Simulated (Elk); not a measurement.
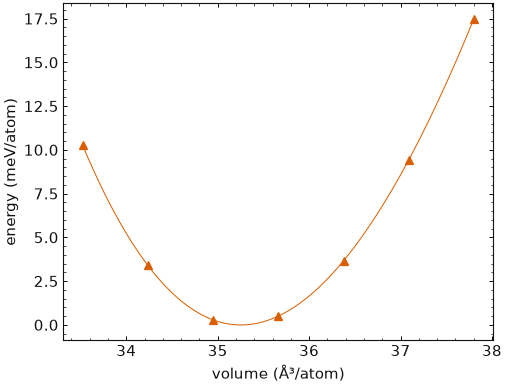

Plotted: energy against volume.

Computed with Elk 11.2.3 (patched build): all-electron LAPW DFT, no spin polarisation; energies at scaled volumes of the given cell, shape and fractions fixed, counted from the fit's minimum, third-order Birch-Murnaghan fit. Level: PBEsol.

Q: For which of these solids was it computed?
A. TiNb, Cmmm (No. 65)
B. CaS, Fm-3m (No. 225)
C. CdI₂, P-3m1 (No. 164)

A: C, CdI₂: energy from 0.29 meV/atom to 17.50 meV/atom, V0 35.25 Å³/atom, B0 35 GPa. The others give: CaS, energy from 0.27 meV/atom to 30.16 meV/atom, V0 22.34 Å³/atom, B0 61.6 GPa; TiNb, energy from 0.05 meV/atom to 75.25 meV/atom, V0 16.93 Å³/atom, B0 145 GPa.

For CdI₂, limits of the calculation: the atomic fractions, and in a volume scan the shape, are frozen while scaling, which makes layered, chain and framework solids too stiff.

For TiNb, limits of the calculation: the atomic fractions, and in a volume scan the shape, are frozen while scaling, which makes layered, chain and framework solids too stiff.

Wall-clock times: PBEsol equation of state (2 runs, 2 to 3 atoms), 5.1 to 33 min each on 2 to 4 threads; PBEsol single point (2 atoms), 22 min on 2 threads. They ran on Arm Neoverse V1 or Intel Xeon at 2.5 GHz (Skylake/Cascade Lake). This isn't a like-for-like benchmark. The hosts were shared, so the times are rough.
